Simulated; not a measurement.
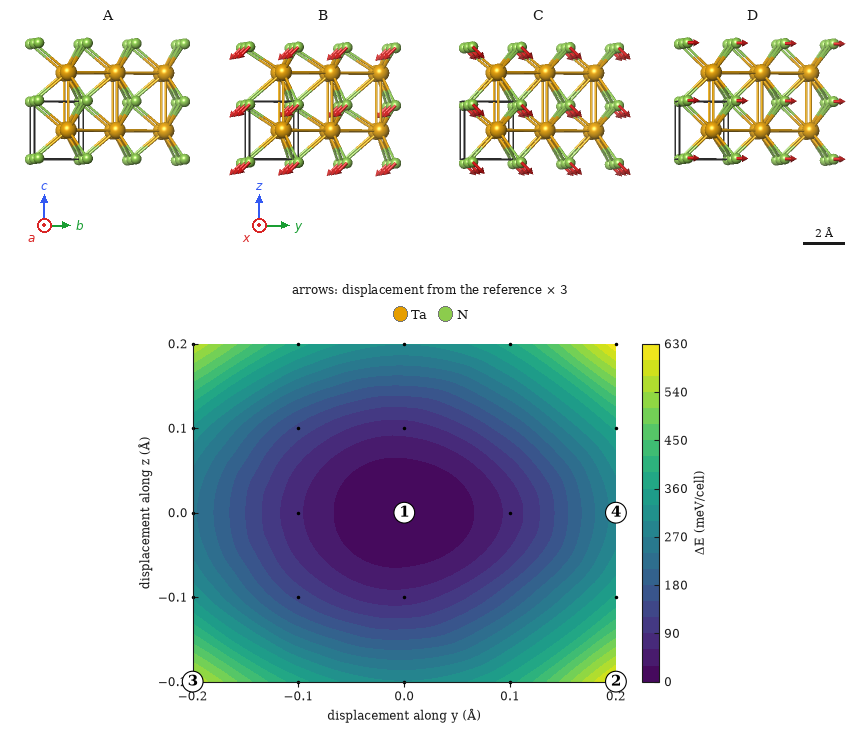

A scan of a crystal of TaN (P-6m2): the N atom (one in each cell of 2 atoms) is moved over the plane of the Cartesian directions y and z, all else fixed. The map is interpolated between the computed points (dots). The frames are shuffled; each belongs to one numbered point. A ball-and-stick model of the cell of the calculation, repeated 2 × 3 × 2 with one cell outlined, seen nearly along the normal of the scanned plane. Red arrows: displacements from the reference.

Method: DFT r2SCAN, scalar-relativistic, plane waves, PAW. (plane-wave cutoff 500 eV; k-point mesh 18 × 18 × 16; occupations gaussian; smearing width 0.15 eV; no spin polarisation). Energies (free energies at the smearing named) are counted from the cell as listed in its source, which wasn't relaxed.

### Which frame belongs to which numbered point?

Point 1 is frame A, at (0.00, 0.00) and 0 meV/cell; 2 is frame C, at (0.20, −0.20) and 623 meV/cell; 3 is frame B, at (−0.20, −0.20) and 570 meV/cell; 4 is frame D, at (0.20, 0.00) and 283 meV/cell. In pairs of (displacement along y (Å); displacement along z (Å)): the lowest computed point lies at (0.00, 0.00) (0 meV/cell), the highest at (0.20, −0.20), (0.20, 0.20) (623 meV/cell).  Over the ranges scanned the energy rises by about as much along both axes.

Timing: 14 of the runs behind this (r2SCAN single point; inputs of 2 atoms) took 10 to 35 s of wall time each (median 26 s), on one thread of AMD EPYC 9R45 (Zen 5) or Arm Neoverse V1. Launch command: `dft run input.yaml --threads 1 --pin off --max-ram 2560MiB --backend cpu --events-out ev --progress --plain --runs-dir out`. The hosts were shared, so the times are rough. The program was a development build.
